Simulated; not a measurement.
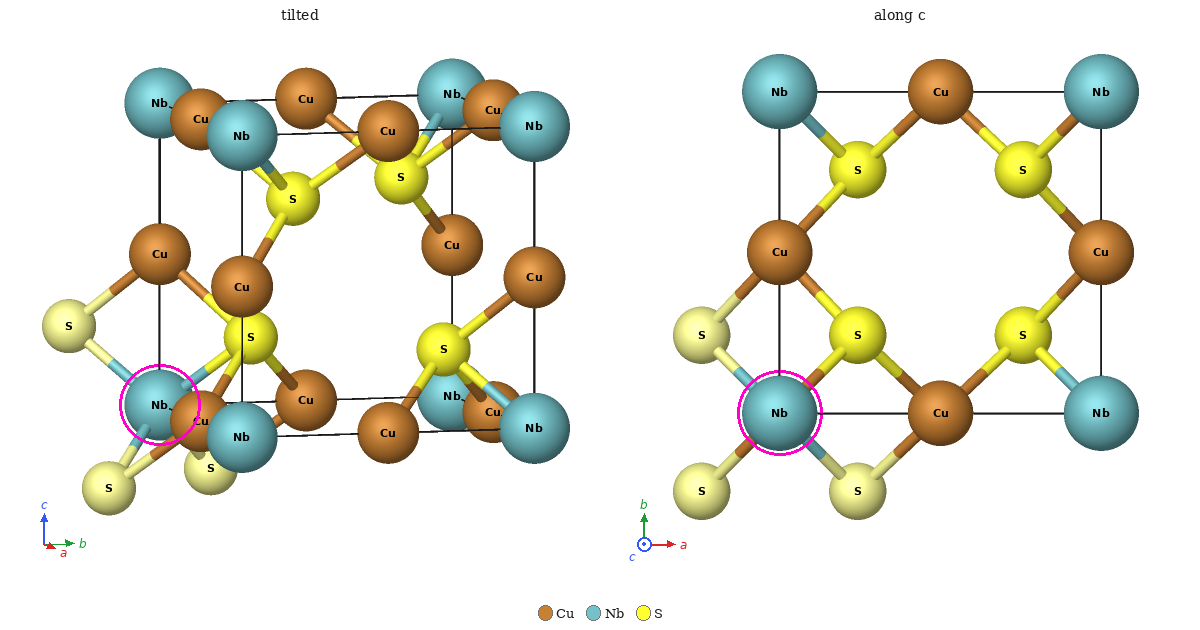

Figure: ball-and-stick view slightly off an axis and along the c axis. The box is the conventional unit cell; atoms on or close to its faces, edges and corners are drawn wherever they repeat. The neighbours of the ringed atom that lie outside the box are added in fainter colours.

Edges and angles: a = 5.53 Å, b = 5.53 Å, c = 5.53 Å, α = 90.00°, β = 90.00°, γ = 90.00°.

Treated as bonds: Cu–S up to 2.99 Å, Nb–S up to 2.93 Å (cut-off distances).

**What is the chemical formula?**

NbCu₃S₄. The cell holds 1 Nb, 3 Cu, 4 S, counting shared atoms by their share.

**One atom is circled. What is it, and what surrounds it?**

It is the only niobium atom in the cell, bonded to four S in a tetrahedral arrangement at about 2.3 Å.

**Which space group does it belong to?**

P-43m (No. 215), with Cu on 3d, Nb on 1a and S on 4e.

**To which atoms is each S bonded?**

Three Cu and one Nb (about 2.4 Å to Cu, 2.3 Å to Nb).

**What extended units do the bonds make?**

The bonds build a three-dimensional framework.

Where the cell comes from: a measured structure from the Crystallography Open Database, scaled to 101.5 % of the listed volume. No relaxation was applied. A calculation with the program used it as input.

Timing: the run behind this (8 atoms in its input) took 2.4 min of wall time on one thread (processor not recorded). The program was a development build.
